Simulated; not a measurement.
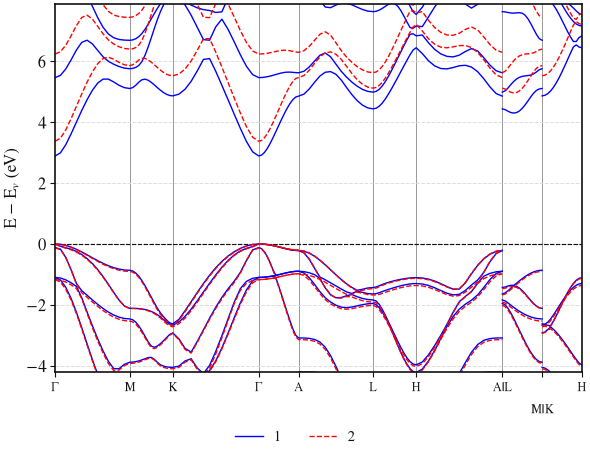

Band structures of AlGaN₂, space group P3m1 (No. 156), 4 atoms in the cell (a = 3.145 Å, c = 5.097 Å (hexagonal axes)), by two methods on the same cell. Each is counted from its own valence-band top.

> Which curve is which? The methods: r2SCAN, LDA.

1 is LDA; 2 is r2SCAN. LDA gives a gap of 2.89 eV along the path and r2SCAN gives a gap of 3.38 eV along the path.

Settings. LDA: built-in PAW, no spin polarisation, no spin-orbit coupling, 10×10×5 k mesh, 420 eV cutoff, Fermi-Dirac smearing of 0.05 eV. r2SCAN: built-in PAW, no spin polarisation, no spin-orbit coupling, 10×10×5 k mesh, 500 eV cutoff, Fermi-Dirac smearing of 0.05 eV.

Bands are joined in order of energy. The cell is at −5 GPa in LDA and −0 GPa in r2SCAN. The PAW data sets were made with another functional. LDA, GGA and most meta-GGA functionals understate gaps. The cell comes from a database of computed structures, and whether it is the stable form of this composition wasn't checked.

Wall-clock times with 4 atoms in the input: LDA band structure, 8.6 s; r2SCAN band structure, 15 s. They ran on one thread of Intel Xeon at 2.3 GHz. The times give a sense of scale, and aren't a controlled comparison. The hosts were shared, and the program was a development build.
